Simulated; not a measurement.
System: SnS, space group Cmcm (No. 63), 4 atoms in the primitive cell.

```xyz
4
Lattice="2.0740 -5.7400 0.0000 2.0740 5.7400 0.0000 0.0000 0.0000 4.1770" Properties=species:S:1:pos:R:3 pbc="T T T"
Sn    2.0740    4.3624    3.1327
Sn    2.0740   -4.3624    1.0442
S     2.0740    1.7335    3.1327
S     2.0740   -1.7335    1.0442
```

Level of theory: PBEsol, all-electron LAPW, no spin polarisation, no spin-orbit coupling, 5×5×5 k mesh.

What does the calculation give for the electronic structure? The path is Γ–X–S–R–A–Z–Γ–Y.

A semiconductor. The gap along this path is 0.59 eV and indirect, from the valence-band top at X to the conduction-band bottom at Y; the smallest direct gap is 1.10 eV, between Γ and X. The top valence level at X is a single band, not degenerate (spin aside). The top valence band spans 2.5 eV and the lowest conduction band 3.2 eV. The direct gaps are 1.57 eV at Z, 1.17 eV at Y and 4.27 eV at R.

The cell was measured hot, at 905 K. Spin-orbit coupling is left out, which matters for Sn. LDA, GGA and most meta-GGA functionals understate gaps. The cell is at −4 GPa in this functional. Measurements of this composition are mostly on another form, of space group No. 62. In reduced coordinates of the cell that was run, X is (0.283, 0.283, 0), S is (0, 0.5, 0), R is (0, 0.5, 0.5), A is (0.283, 0.283, 0.5), Z is (0, 0, 0.5) and Y is (−0.5, 0.5, 0).

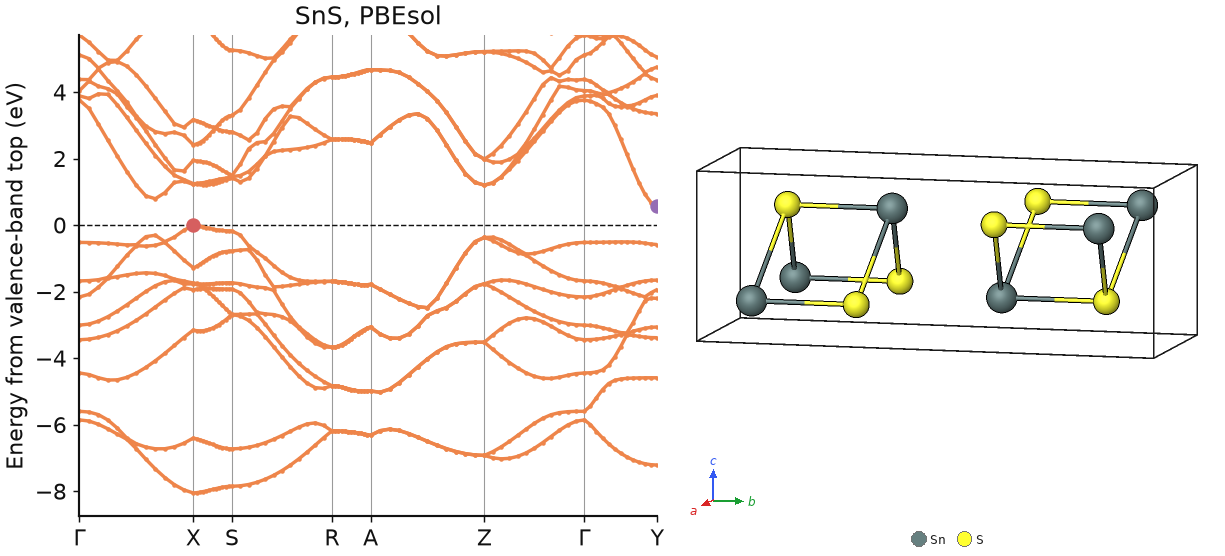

Band structure, beside the structure. Energies are counted from the top of the valence band. The path runs straight from each named point to the next.

The PBEsol band structure behind this (4 atoms in its input) needed 19 s of wall time on 2 threads of Arm Neoverse V2, with a peak memory of 0.36 GiB. Command: `dft run input.yaml --threads 2 --pin off --max-ram 8192MiB --backend cpu --events-out ev --progress --plain --runs-dir out`. The host was shared with other jobs. The program was a development build.
